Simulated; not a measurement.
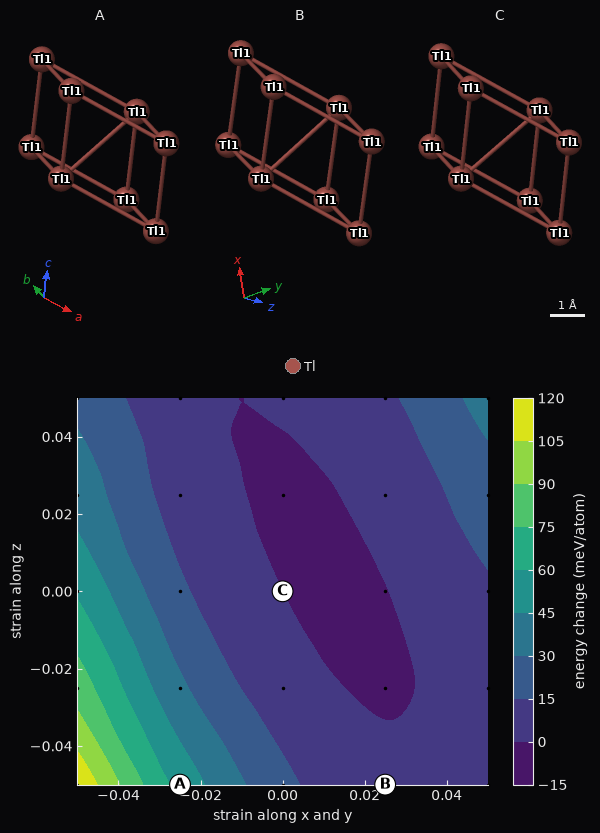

A scan of solid Tl (Im-3m): the cell is strained equally along x and y and separately along z, with the atoms kept at their fractional coordinates. x, y and z are the Cartesian axes of the input. The map is interpolated between the computed points (dots). The lettered frames are marked on it. The picture is a ball-and-stick view of the cell of the calculation, seen slightly off an axis.

The calculation used DFT r2SCAN, scalar-relativistic, plane waves, PAW. (plane-wave cutoff 500 eV; k-point mesh 18 × 18 × 18; occupations gaussian; smearing width 0.15 eV; no spin polarisation). Energies (free energies at the smearing named) are counted from the cell as listed in its source, which wasn't relaxed.

Question: What does the map show?

Answer: In pairs of (strain along x and y; strain along z): the lowest computed point lies at (0.000, 0.025) (−1.6 meV/atom), the highest at (−0.050, −0.050) (117.5 meV/atom). The valley is tilted: raising the in-plane strain is made harder by raising the strain along z. Over the ranges scanned the energy rises more along the first axis, the in-plane strain. The pressure runs from −2.8 GPa at (0.050, 0.050) to 9.4 GPa at (−0.050, −0.050). The frames lie at A (−0.025, −0.050): 55.3 meV/atom, B (0.025, −0.050): 3.3 meV/atom, C (0.000, 0.000): 0.0 meV/atom.

Cost: 25 of the runs behind this (r2SCAN single point) needed 6.5 to 33 s of wall time each (median 20 s), on one thread of Arm Neoverse V1. Launch command: `dft run input.yaml --threads 1 --pin off --max-ram 2560MiB --backend cpu --events-out ev --progress --plain --runs-dir out`. The hosts were shared, so the times are rough. The program was a development build.
